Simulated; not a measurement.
## Zn₁₅S₁₆ (charge −2): geometry relaxation (part 3 of 3)

Zn₁₅S₁₆ (defect cell, 31 atoms in the cell, total charge −2); DFT r2SCAN, scalar-relativistic, plane waves, PAW, spin-polarised; cutoff 500 eV, 2×2×2 k-mesh, Gaussian smearing of 0.01 eV, collinear spins. The structure derives from a Materials Project entry. It belongs to a series of runs on one base structure; here: Zn vacancy (site a), charge -2, atoms relaxed at the host's cell, started again with a moment of 2 μB.

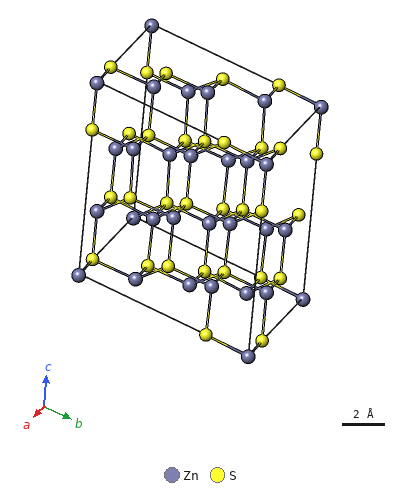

*The geometry at step 2 of the log (ball-and-stick view of the cell of the calculation, seen slightly off an axis).*

**Output, continued**
```
  k-point 3 ↓: bands = ["-8.3117", "-7.8835", "-7.8048", "-7.8045", "-7.7468", "-7.5683", "-7.5362", "-7.5361", "-7.5049", "-7.3738", "-7.3223", "-7.3222", "-6.9736", "-6.8012", "-6.7892", "-6.7888", "-1.3949", "-1.3674", "-1.3674", "-1.3560", "-1.3288", "-1.3287", "-1.3192", "-1.3020", "-1.2961", "-1.2960", "-1.2881", "-1.2847", "-1.2803", "-1.2597", "-1.2466", "-1.2303", "-1.2099", "-1.2099", "-1.1918", "-1.1917", "-1.1889", "-1.1824", "-1.1719", "-1.1593",
      "-1.1592", "-1.1585", "-1.1517", "-1.1278", "-1.1277", "-1.1059", "-1.1058", "-1.1047", "-1.0962", "-1.0481", "-1.0067", "-1.0066", "-0.9435", "-0.9434", "-0.9400", "-0.9399", "-0.9373", "-0.9299", "-0.9140", "-0.9036", "-0.9035", "-0.8995", "-0.8773", "-0.8633", "-0.8325", "-0.8291", "-0.8290", "-0.8128", "-0.8089", "-0.8083", "-0.8083", "-0.8007", "-0.7869", "-0.7869", "-0.7842", "-0.7837", "-0.7712", "-0.7570", "-0.7570", "-0.7559",
      "-0.7535", "-0.7373", "-0.7352", "-0.7179", "-0.7179", "-0.6010", "-0.5933", "-0.5931", "-0.5239", "-0.5192", "-0.5192", "0.3985", "0.4272", "0.4273", "0.4629", "0.5170", "0.5574", "0.5808", "0.6835", "0.6836", "1.1178", "1.5507", "1.9833", "2.0301", "2.0302", "2.1224", "2.1480", "2.1954", "2.1956", "2.6571", "2.6607", "2.7173", "2.7173", "3.0547", "3.2110", "3.2111", "3.3341", "3.4477", "3.4525", "3.4526",
      "3.5162", "3.5196", "3.5196", "3.6082", "3.6957", "3.7846", "3.7849", "4.1500", "4.2036", "4.3510", "4.3512", "4.3611", "4.4166", "4.4181", "4.5933", "4.5935", "4.8676", "5.1521", "5.1525", "9.1141", "9.3173", "9.7711", "9.7717", "9.8534", "9.8643", "9.8908", "9.8913", "10.0721", "10.4734", "10.4786", "10.5047", "10.5569", "10.5570", "10.8106", "10.8200", "10.8789", "10.8795", "10.9723", "11.1594", "11.2541",
      "11.2546", "11.4234", "11.7708", "11.9258", "11.9801", "11.9803", "12.1768", "12.2075", "12.2076", "12.3050", "12.7543"]
--- Relaxed structure (2 steps of the walk, 2 accepted, 0 SCFs on fresh bases) ---
  F+E_penalty+E_count = -64394.48208101 eV   max|allowed force component| = 4.714e-3 eV/Å
  atoms:
    - { symbol: Zn, position: [-0.0014523706999999995, -0.0004943918999999993, -0.0100976468] }
    - { symbol: Zn, position: [0.4909227061, 0.7480295620000001, 0.7490684035000001] }
    - { symbol: Zn, position: [0.25003224400000007, 0.7480611695000002, -0.01007801179999998] }
    - { symbol: Zn, position: [0.009095995000000079, 0.7586222287, 0.2566203442] }
    - { symbol: Zn, position: [0.7500246347000001, -0.0004818685000000378, 0.2490076731] }
    - { symbol: Zn, position: [0.4908603800000001, -0.0004973121000000137, 0.49753421610000004] }
    - { symbol: Zn, position: [-0.0015451048999999828, 0.24040118300000002, 0.7490442634000001] }
    - { symbol: Zn, position: [0.7499831701999999, 0.4995004031, 0.7489944939] }
    - { symbol: Zn, position: [0.5014770580000001, 0.49188026900000004, 0.0005668167999999989] }
    - { symbol: Zn, position: [0.25000231, 0.4995267455000001, 0.24901673250000006] }
    - { symbol: Zn, position: [0.00912772579999998, 0.5071891442000002, 0.5081768077000001] }
    - { symbol: Zn, position: [0.7576216919000002, 0.7586780838000002, 0.508153854] }
    - { symbol: Zn, position: [0.7423855352000001, 0.2510396119, 0.0005701733000000042] }
    - { symbol: Zn, position: [0.5015161203, 0.25098607289999997, 0.24142346110000001] }
    - { symbol: Zn, position: [0.24995757100000002, 0.2404528488, 0.4975305507000001] }
    - { symbol: S, position: [0.25004052060000004, 0.7553676476000001, 0.7490382338] }
    - { symbol: S, position: [0.00018261810000003154, 0.7496949590000002, -0.0014529709000000723] }
    - { symbol: S, position: [0.49981015250000005, 0.49886633570000005, 0.7490519318000001] }
    - { symbol: S, position: [0.24999268560000007, 0.49887685930000003, -0.001166372599999993] }
    - { symbol: S, position: [0.00046180240000004424, 0.5001859504000001, 0.24969152850000004] }
    - { symbol: S, position: [0.7506509553000003, 0.7499864691000002, 0.24968567820000004] }
    - { symbol: S, position: [0.49954723880000007, 0.7497228514, 0.4992356284999999] }
    - { symbol: S, position: [0.005847541799999967, -0.0004544876999999503, 0.7490279028000001] }
    - { symbol: S, position: [0.7493091909, 0.2493204313, 0.7490397898] }
    - { symbol: S, position: [0.49416104170000014, 0.24368082840000008, -0.006789636400000007] }
    - { symbol: S, position: [0.2500082521, 0.249349355, 0.2483744738] }
    - { symbol: S, position: [0.00017117049999998413, 0.24908698010000005, 0.4992324076000001] }
    - { symbol: S, position: [0.7506503102, 0.5001845199, 0.4994817497000001] }
    - { symbol: S, position: [0.7493899938000002, -0.00046694699999999534, -0.0011600121000000518] }
    - { symbol: S, position: [0.49984403630000007, -0.00047797529999993316, 0.24839868540000007] }
    - { symbol: S, position: [0.24997908010000003, -0.00043470759999997277, 0.5048035884000001] }
--- Löwdin populations: 31 sites ---
  site symbol       q [e]    m [muB]
     0     Zn     10.7100    -0.0000
     1     Zn     10.7100    -0.0000
     2     Zn     10.7100    -0.0000
     3     Zn     10.7100    -0.0000
     4     Zn     10.7071     0.0000
     5     Zn     10.7100    -0.0000
     6     Zn     10.7100    -0.0000
     7     Zn     10.7071     0.0000
     8     Zn     10.7100    -0.0000
     9     Zn     10.7072     0.0000
    10     Zn     10.7100    -0.0000
    11     Zn     10.7100    -0.0000
    12     Zn     10.7100    -0.0000
    13     Zn     10.7100    -0.0000
    14     Zn     10.7100    -0.0000
    15      S      7.1149    -0.0000
    16      S      7.1502     0.0000
    17      S      7.1502     0.0000
    18      S      7.1502     0.0000
    19      S      7.1502     0.0000
    20      S      7.1502     0.0000
    21      S      7.1502     0.0000
    22      S      7.1149    -0.0000
    23      S      7.1502     0.0000
    24      S      7.1149    -0.0000
    25      S      7.1502     0.0000
    26      S      7.1502     0.0000
    27      S      7.1502     0.0000
    28      S      7.1502     0.0000
    29      S      7.1502     0.0000
    30      S      7.1150    -0.0000
  spilling = 0.011138 (of n_electrons = 278.000000)
```

**File populations.tsv**
```
# site	symbol	l	j	q_up	q_dn
# orbitals = lowdin
# n_electrons = 278.000000
# spilling = 0.011138
0	Zn	0_4S	-	0.366328	0.366328
0	Zn	2_3D	-	4.988667	4.988667
1	Zn	0_4S	-	0.366325	0.366325
1	Zn	2_3D	-	4.988667	4.988667
2	Zn	0_4S	-	0.366336	0.366336
2	Zn	2_3D	-	4.988670	4.988670
3	Zn	0_4S	-	0.366325	0.366325
3	Zn	2_3D	-	4.988668	4.988668
4	Zn	0_4S	-	0.364832	0.364832
4	Zn	2_3D	-	4.988741	4.988741
5	Zn	0_4S	-	0.366323	0.366323
5	Zn	2_3D	-	4.988667	4.988667
6	Zn	0_4S	-	0.366337	0.366337
6	Zn	2_3D	-	4.988669	4.988669
7	Zn	0_4S	-	0.364832	0.364832
7	Zn	2_3D	-	4.988743	4.988743
8	Zn	0_4S	-	0.366331	0.366331
8	Zn	2_3D	-	4.988667	4.988667
9	Zn	0_4S	-	0.364835	0.364835
9	Zn	2_3D	-	4.988743	4.988743
10	Zn	0_4S	-	0.366327	0.366327
10	Zn	2_3D	-	4.988667	4.988667
11	Zn	0_4S	-	0.366333	0.366333
11	Zn	2_3D	-	4.988668	4.988668
12	Zn	0_4S	-	0.366331	0.366331
12	Zn	2_3D	-	4.988667	4.988667
13	Zn	0_4S	-	0.366330	0.366330
13	Zn	2_3D	-	4.988668	4.988668
14	Zn	0_4S	-	0.366313	0.366313
14	Zn	2_3D	-	4.988666	4.988666
15	S	0_3S	-	0.933204	0.933204
15	S	1_3P	-	2.624257	2.624257
16	S	0_3S	-	0.928456	0.928456
16	S	1_3P	-	2.646650	2.646650
17	S	0_3S	-	0.928466	0.928466
17	S	1_3P	-	2.646652	2.646652
18	S	0_3S	-	0.928458	0.928458
18	S	1_3P	-	2.646651	2.646650
19	S	0_3S	-	0.928455	0.928455
19	S	1_3P	-	2.646648	2.646648
20	S	0_3S	-	0.928454	0.928454
20	S	1_3P	-	2.646652	2.646651
21	S	0_3S	-	0.928457	0.928457
21	S	1_3P	-	2.646648	2.646648
22	S	0_3S	-	0.933211	0.933211
22	S	1_3P	-	2.624220	2.624220
23	S	0_3S	-	0.928456	0.928456
23	S	1_3P	-	2.646651	2.646651
24	S	0_3S	-	0.933209	0.933209
24	S	1_3P	-	2.624221	2.624221
25	S	0_3S	-	0.928464	0.928464
25	S	1_3P	-	2.646654	2.646653
26	S	0_3S	-	0.928460	0.928460
26	S	1_3P	-	2.646651	2.646651
27	S	0_3S	-	0.928457	0.928457
27	S	1_3P	-	2.646649	2.646649
28	S	0_3S	-	0.928459	0.928459
28	S	1_3P	-	2.646650	2.646650
29	S	0_3S	-	0.928453	0.928453
29	S	1_3P	-	2.646652	2.646652
30	S	0_3S	-	0.933203	0.933203
30	S	1_3P	-	2.624318	2.624318
```

**Trajectory as extended XYZ (Å, eV, eV/Å), 2 frames, from step=1 to step=2**
```
31
Lattice="-5.3884 -5.3884 5.3884 5.3884 -5.3884 -5.3884 5.3884 5.3884 5.3884" Properties=species:S:1:pos:R:3:forces:R:3 step=1 energy=-64394.48208
Zn   -0.0492   -0.0439   -0.0596   -0.0001  -0.0013  -0.0045
Zn    5.4217   -2.6397    2.6509    0.0007   0.0038  -0.0016
Zn    2.6293   -5.4324   -2.7379   -0.0041  -0.0005  -0.0013
Zn    5.4215   -2.7540   -2.6560    0.0022  -0.0047   0.0019
Zn   -2.7023   -2.6971    5.3858    0.0007  -0.0001   0.0002
Zn    0.0333    0.0386    5.3285    0.0018   0.0011  -0.0044
Zn    5.3399    2.7491    2.7324   -0.0016   0.0028   0.0010
Zn    2.6862   -2.6968    5.3856    0.0008   0.0003   0.0000
Zn   -0.0487   -5.3496    0.0548   -0.0018  -0.0004   0.0030
Zn    2.6863   -2.6970   -0.0027    0.0006   0.0001   0.0002
Zn    5.4220   -0.0439    0.0545    0.0005  -0.0011   0.0040
Zn    2.7438   -5.4323    2.7324    0.0035  -0.0010   0.0021
Zn   -2.6445   -5.3499    2.6506    0.0031   0.0014  -0.0015
Zn   -0.0491   -2.7539    2.6508   -0.0002  -0.0042  -0.0024
Zn    2.6297    0.0384    2.7321   -0.0046   0.0004   0.0018
S     6.7590   -1.3814    1.3132    0.0008   0.0004  -0.0003
S     4.0308   -4.0485   -4.0465   -0.0006   0.0023   0.0005
S     4.0311   -1.3451    4.0413    0.0002  -0.0027   0.0001
S     1.3348   -4.0415   -1.3474    0.0031   0.0001  -0.0007
S     4.0382   -1.3523   -1.3473   -0.0027  -0.0005   0.0005
S     1.3418   -6.7406    1.3490   -0.0006   0.0003  -0.0029
S     4.0381   -4.0415    1.3420   -0.0028   0.0008  -0.0004
S     4.0021    4.0070    4.0700   -0.0005   0.0006  -0.0001
S     1.3420   -1.3449    6.7303   -0.0004  -0.0034   0.0005
S    -1.3863   -4.0124    1.3131   -0.0003   0.0004   0.0007
S     1.3348   -1.3524    1.3419    0.0023   0.0002   0.0008
S     4.0313    1.3470    1.3488    0.0004   0.0004  -0.0027
S     1.3418   -4.0486    4.0410    0.0006   0.0024  -0.0003
S    -4.0468   -4.0418    4.0343    0.0003  -0.0001   0.0025
S    -1.3575   -1.3523    4.0344    0.0000   0.0006   0.0023
S     1.3708    1.3754    4.0694   -0.0015   0.0016   0.0009
31
Lattice="-5.3884 -5.3884 5.3884 5.3884 -5.3884 -5.3884 5.3884 5.3884 5.3884" Properties=species:S:1:pos:R:3:forces:R:3 step=2 energy=-64394.48208
Zn   -0.0492   -0.0439   -0.0596   -0.0001  -0.0013  -0.0045
Zn    5.4217   -2.6397    2.6509    0.0007   0.0038  -0.0016
Zn    2.6293   -5.4324   -2.7379   -0.0042  -0.0005  -0.0013
Zn    5.4215   -2.7540   -2.6560    0.0023  -0.0047   0.0019
Zn   -2.7023   -2.6971    5.3858    0.0007  -0.0001   0.0002
Zn    0.0333    0.0386    5.3285    0.0018   0.0011  -0.0044
Zn    5.3399    2.7491    2.7324   -0.0016   0.0029   0.0010
Zn    2.6862   -2.6968    5.3856    0.0008   0.0003   0.0000
Zn   -0.0487   -5.3496    0.0548   -0.0018  -0.0004   0.0031
Zn    2.6863   -2.6970   -0.0027    0.0006   0.0001   0.0002
Zn    5.4220   -0.0439    0.0545    0.0005  -0.0011   0.0041
Zn    2.7438   -5.4323    2.7324    0.0035  -0.0010   0.0021
Zn   -2.6445   -5.3499    2.6506    0.0031   0.0014  -0.0015
Zn   -0.0491   -2.7539    2.6508   -0.0003  -0.0042  -0.0024
Zn    2.6297    0.0384    2.7321   -0.0046   0.0004   0.0018
S     6.7590   -1.3814    1.3132    0.0008   0.0004  -0.0003
S     4.0308   -4.0485   -4.0465   -0.0006   0.0023   0.0005
S     4.0311   -1.3451    4.0413    0.0002  -0.0027   0.0001
S     1.3348   -4.0415   -1.3474    0.0031   0.0001  -0.0007
S     4.0382   -1.3523   -1.3473   -0.0027  -0.0005   0.0005
S     1.3418   -6.7406    1.3490   -0.0006   0.0003  -0.0029
S     4.0381   -4.0415    1.3420   -0.0028   0.0008  -0.0004
S     4.0021    4.0070    4.0700   -0.0005   0.0006  -0.0001
S     1.3420   -1.3449    6.7303   -0.0004  -0.0035   0.0005
S    -1.3863   -4.0124    1.3131   -0.0003   0.0004   0.0007
S     1.3348   -1.3524    1.3419    0.0023   0.0002   0.0008
S     4.0313    1.3470    1.3488    0.0004   0.0004  -0.0027
S     1.3418   -4.0486    4.0410    0.0006   0.0024  -0.0003
S    -4.0468   -4.0418    4.0343    0.0004  -0.0001   0.0025
S    -1.3575   -1.3523    4.0344   -0.0001   0.0006   0.0023
S     1.3708    1.3754    4.0694   -0.0015   0.0016   0.0009
```

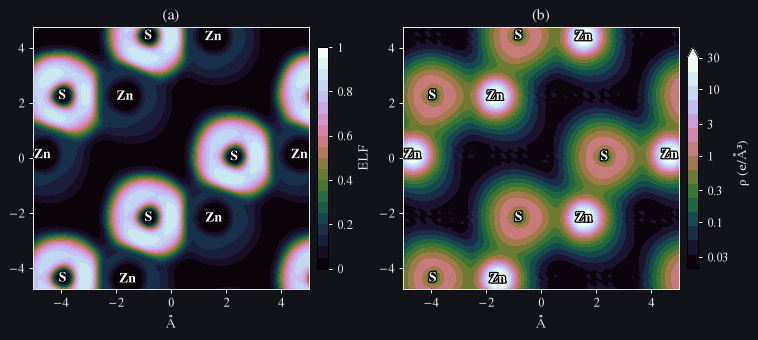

*(a) ELF; (b) valence pseudo-density on the (101̄) plane of the calculation cell.*

The plane passes through Zn and S nuclei. Zn–S (2.27 Å): ρ is about 0.59 e/Å³ halfway; the ELF is about 0.60 at the midpoint. Zn–S (2.35 Å): the density is about 0.51 e/Å³ at the midpoint, with its minimum of 0.46 e/Å³ about 1.0 Å from Zn; the ELF is about 0.55 at the midpoint. The density dies away to nearly zero in the voids. In a PAW calculation such maps are meaningful between the atoms, not at the nuclei.

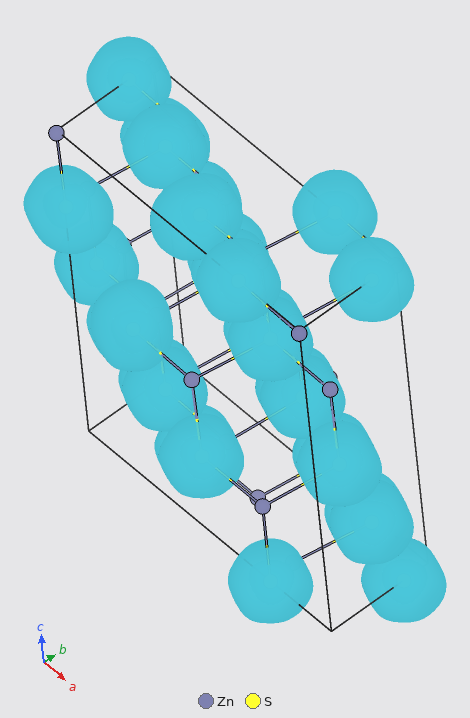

*Isosurface of the electron localisation function at 0.75 (cyan), seen slightly off an axis. Only the valence region is drawn (cores and ρ < 0.01 e/Å³ removed). Sticks mark near contacts. The outline is the calculation cell.*

Values along some short contacts: Zn–S (2.27 Å): the ELF is about 0.60 at the midpoint. Zn–S (2.33 Å): the ELF is about 0.60 at the midpoint.

Timing: the r2SCAN relaxation behind this (31 atoms in its input) needed 2.8 min (wall time) on 8 threads of Intel Xeon at 2.1 GHz (Emerald Rapids), with a peak memory of 5.4 GiB. The command was `dft run input.yaml --threads 8 --pin off --max-ram 20480MiB --backend cpu --events-out ev --progress --plain --runs-dir out`. The machine was shared with other jobs. The program was a development build.
